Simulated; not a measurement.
Consider Al₂Cu.

```
Al Cu
1.0
     4.00934   -4.00934    0.00000
     4.00934    4.00934    0.00000
     0.00000    0.00000    5.67021
Al Cu
8 4
Cartesian
  4.0093 -2.0047 1.4176
  2.0047 0.0000 4.2527
  4.0093 2.0047 1.4176
  6.0140 0.0000 4.2527
  2.0047 0.0000 1.4176
  4.0093 -2.0047 4.2527
  6.0140 0.0000 1.4176
  4.0093 2.0047 4.2527
  2.0047 -2.0047 0.0000
  0.0000 0.0000 2.8351
  2.0047 2.0047 0.0000
  4.0093 0.0000 2.8351
```

Space group Fm-3m (the run itself found I4/mmm); a cell that goes back to a database of computed crystals (as listed there, or changed since), not necessarily the ambient phase; computed without spin polarisation; PAW files of the earlier set (soft_1).

All numbers below come from DFT LDA, scalar-relativistic, plane waves, PAW.

> Predict the valence pseudo-density and electron localisation function between the atoms.

Al–Cu (2.46 Å): ρ is about 0.34 e/Å³ halfway; the ELF peaks at about 0.70 between the atoms.

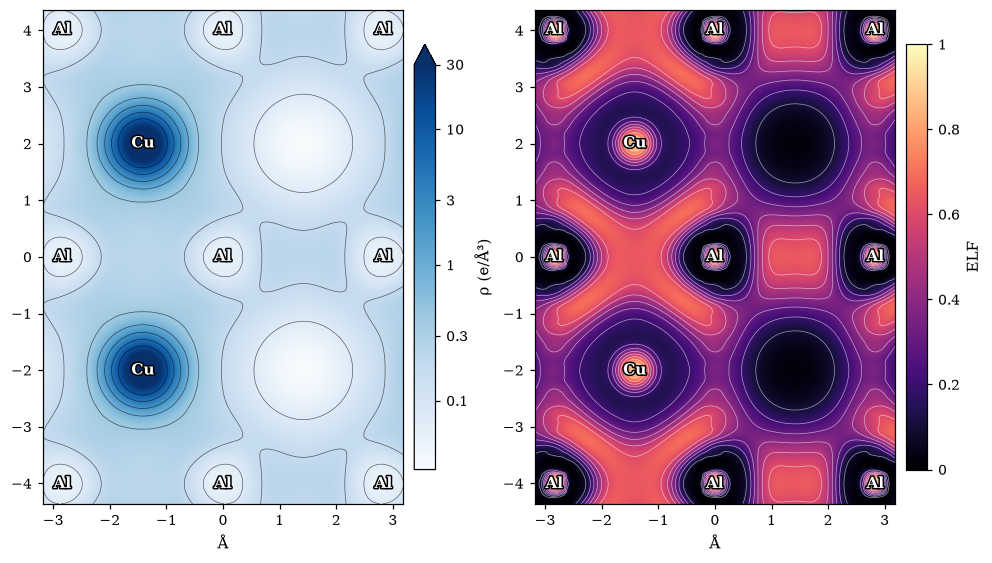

Computed valence pseudo-density and electron localisation function on the (011) plane of the conventional cell, in this order. 

Run time: the LDA single point behind this (3 atoms in its input) took 18 s on 2 threads of Arm Neoverse N1, with a peak memory of 0.47 GiB. Command: `dft run input.yaml --threads 2 --pin off --max-ram 4096MiB --backend cpu --events-out ev --progress --plain --runs-dir out`. The host was shared with other jobs. The program was a development build.
